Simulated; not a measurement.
**LuNiBC: density, localisation and related maps**

The calculation's input:

```
crystal:
  lattice:
    - [-3.4969294577, 3.4969294577, 0.0]
    - [-3.4969294577, -3.4969294577, 0.0]
    - [0.0, 0.0, 7.545090582]
  atoms:
    - { symbol: B, position: [0.75, 0.75, 0.6514392817] }
    - { symbol: B, position: [0.25, 0.25, 0.6514392817] }
    - { symbol: B, position: [0.75, 0.25, 0.3485607183] }
    - { symbol: B, position: [0.25, 0.75, 0.3485607183] }
    - { symbol: C, position: [0.25, 0.75, 0.1503157109] }
    - { symbol: C, position: [0.75, 0.25, 0.1503157109] }
    - { symbol: C, position: [0.25, 0.25, 0.8496842891] }
    - { symbol: C, position: [0.75, 0.75, 0.8496842891] }
    - { symbol: Lu, position: [0.25, 0.75, 0.839331088] }
    - { symbol: Lu, position: [0.75, 0.25, 0.839331088] }
    - { symbol: Lu, position: [0.25, 0.25, 0.160668912] }
    - { symbol: Lu, position: [0.75, 0.75, 0.160668912] }
    - { symbol: Ni, position: [0.5, 0.5, 0.5] }
    - { symbol: Ni, position: [1.0, 1.0, 0.5] }
    - { symbol: Ni, position: [0.5, 0.0, 0.5] }
    - { symbol: Ni, position: [0.0, 0.5, 0.5] }
basis:
  ecutwfc: 420
  xc_grid: 2
kpoints:
  mp_grid: { grid: [4, 4, 3], shift: [0.5, 0.5, 0.0] }
hamiltonian:
  xc: pbe
scf:
  occupations: { method: gaussian, width: 0.05 }
output:
  forces: true
  stress: true
  eigenvalues: true
  write_density: true
  write_potential: true
  elf: true
  volumetric_format: npy
```

Run with:

```sh
dft run input.yaml --threads 8 --pin off --max-ram 14336MiB --backend cpu --events-out ev --progress --plain --runs-dir out
```

Space group P4/nmm; a structure from a database of computed crystals, not necessarily the ambient phase; computed without spin polarisation.

Level of theory: DFT PBE, scalar-relativistic, plane waves, PAW.

The density is the valence pseudo-density of a PAW calculation; it isn't the true density close to the nuclei.

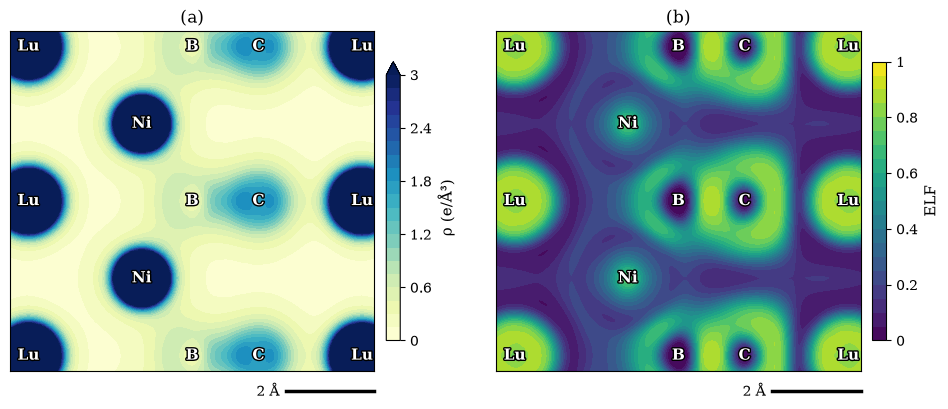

Figure 1. (a) valence electron density; (b) electron localisation function on the (110) plane of the calculation cell.

> What do the fields say about this system?

- The section cuts through B, C, Lu and Ni sites.
- B–C (1.50 Å): ρ at the midpoint is about 1.4 e/Å³; the ELF peaks at about 0.90 between the atoms.
- Ni–B (2.09 Å): the density is about 0.57 e/Å³ at the midpoint; the ELF peaks at about 0.70 in the valence shell of B, 0.7 Å from its nucleus, and is about 0.35 at the midpoint.
- Lu–C (2.35 Å): ρ at the midpoint is about 0.44 e/Å³; the ELF peaks at about 0.85 in the valence shell of C, 0.7 Å from its nucleus, and is about 0.20 at the midpoint (no shared electron pair shows on this line).
- Between the atoms the lowest density in this plane is 0.08 e/Å³.
- The features right at Lu and Ni lie inside the PAW spheres, where the map follows smoothed inner orbitals and isn't to be read closely.

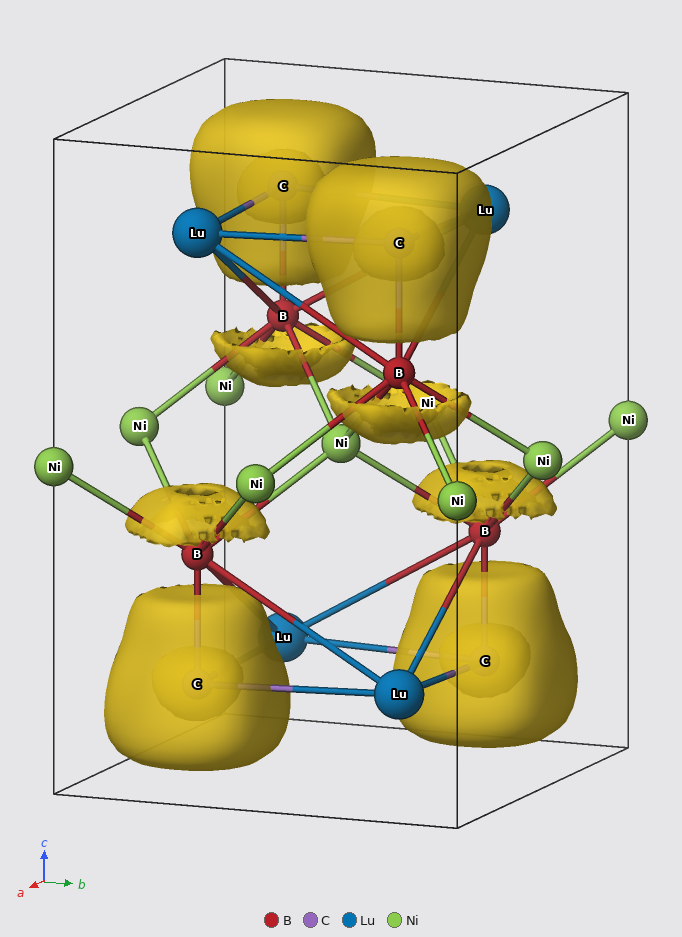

Figure 2. Isosurface of the ELF at 0.65 (yellow), seen slightly off an axis. Only the valence region is drawn (cores and ρ < 0.01 e/Å³ removed). Sticks mark near contacts.

> Where are the electrons localised?

At this value the surface marks out four regions on C in which the atom's valence shell and bonds are merged and four regions wrapped around B (the valence shell of each), counted in one cell of 16 atoms. Any copies at cell faces, edges or corners count once.

> Does the calculation give a band gap?

It has no gap at the Fermi level at this level of theory.

Cost: the PBE single point behind this (16 atoms in its input) took 1.2 s on 8 threads of AMD EPYC 9R45 (Zen 5), with a peak memory of 0.96 GiB. The host was shared, and the program was a development build.
